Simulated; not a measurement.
System: Ir, space group Fm-3m (No. 225).

Structure:
```
CELL_PARAMETERS angstrom
0.00000 1.93649 1.93649
1.93649 0.00000 1.93649
1.93649 1.93649 0.00000
ATOMIC_POSITIONS crystal
Ir 0.00000 0.00000 0.00000
```

One of the inputs:
```
crystal:
  lattice:
    - [0.0, 1.9364909273, 1.9364909273]
    - [1.9364909273, 0.0, 1.9364909273]
    - [1.9364909273, 1.9364909273, 0.0]
  atoms:
    - { symbol: Ir, position: [0.0, 0.0, 0.0] }
basis:
  ecutwfc: 420
kpoints:
  mp_grid: { grid: [20, 20, 20] }
hamiltonian:
  xc: pbe
scf:
  occupations: { method: fermi_dirac, width: 0.15 }
output:
  eigenvalues: true
phonons:
  method: dfpt
  eigenvectors: true
  qmesh: [2, 2, 2]
  temperatures: { t_max: 1000, t_step: 100 }
  qpath:
    path:
      - [[0.0, 0.0, 0.0], [0.5, 0.0, 0.5], [0.625, 0.25, 0.625]]
      - [[0.375, 0.375, 0.75], [0.0, 0.0, 0.0], [0.5, 0.5, 0.5], [0.5, 0.25, 0.75], [0.5, 0.0, 0.5]]
    npoints: 8
```

Command:
```bash
dft run input.yaml --threads 1 --pin off --max-ram 3072MiB --backend cpu --events-out ev --progress --plain --runs-dir out
```

Computed with an electronic-structure code: mode Grüneisen parameters, minus d ln(frequency) over d ln(volume), from cells at 0.98 and 1.02 times the rest volume with shape and atoms relaxed, modes matched by rank; plane waves with PAW datasets, Γ-centred k mesh. Level: PBE, no spin polarisation.

```csv
setting,value
wave cutoff,420 eV
k mesh,20×20×20
occupations,Fermi–Dirac
smearing width,0.15 eV
phonon method,linear response
q mesh,2×2×2
```

Predict the mode Grüneisen parameters against frequency.

They run from 2.10 to 3.15; none is negative, so every mode shown stiffens under compression.

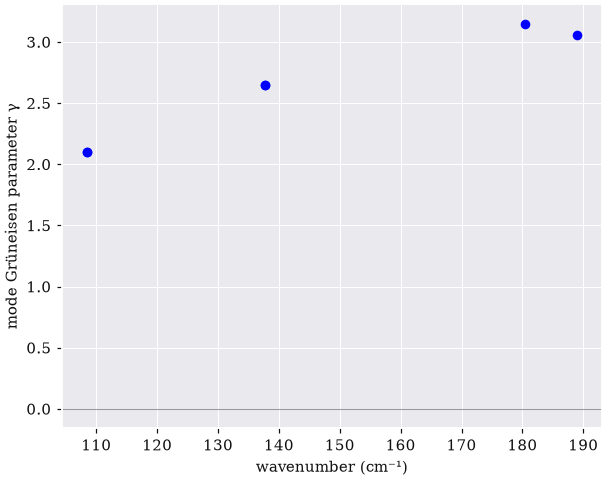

Keep in mind: metal sensitive to the k mesh.

Wall time of the runs: PBE single point (2 runs), 1.5 to 1.8 s each; PBE cell relaxation, 7.1 s; PBE phonon run (3 runs), 54 to 63 s each. They ran on one thread of Intel Xeon 6975P-C (Granite Rapids). This isn't a like-for-like benchmark. The hosts were shared with other jobs. The program was a development build.
